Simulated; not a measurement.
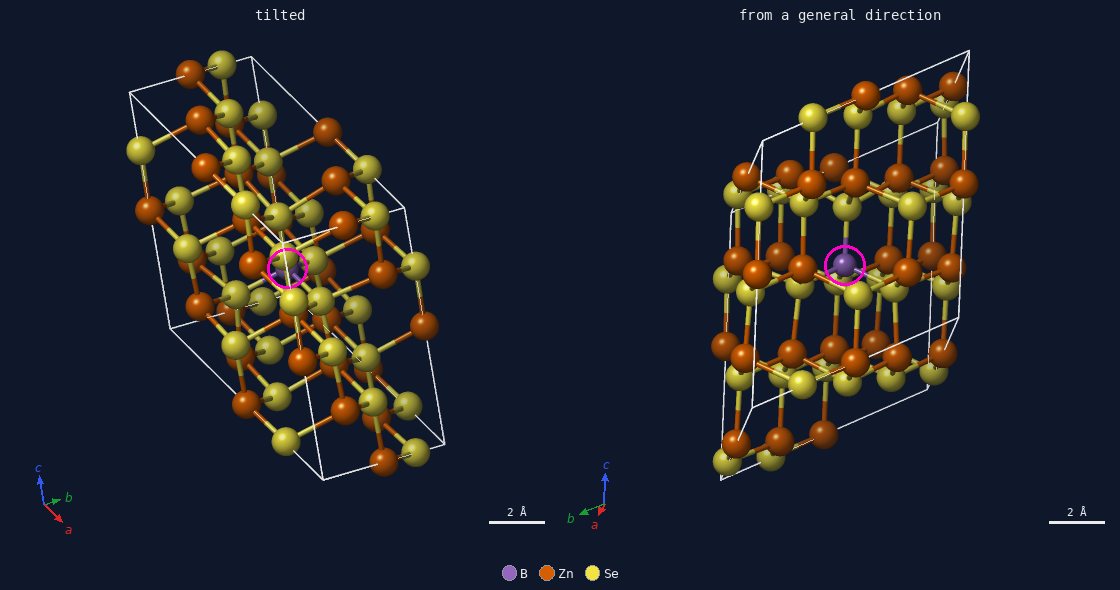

Structure drawing (ball-and-stick), viewed slightly off an axis and from a general direction. The parallelepiped is the supercell. The host is ZnSe, in a cell of 32 sites, and the cell carries a charge of +1. A ring marks the defect's site.

Question: How does this supercell depart from the perfect host?

Answer: Boron on a zinc site (a substitutional impurity). It is bonded to four Se in a tetrahedral arrangement at about 2.1 Å.

The atoms were relaxed in the host's cell with DFT PBEsol, scalar-relativistic, plane waves, PAW.

Time and hardware: the PBEsol relaxation behind this (32 atoms in its input) took 38 s on 8 threads of Arm Neoverse V1, with a peak memory of 2.2 GiB. The machine was shared, so the time is rough. The program was a development build.
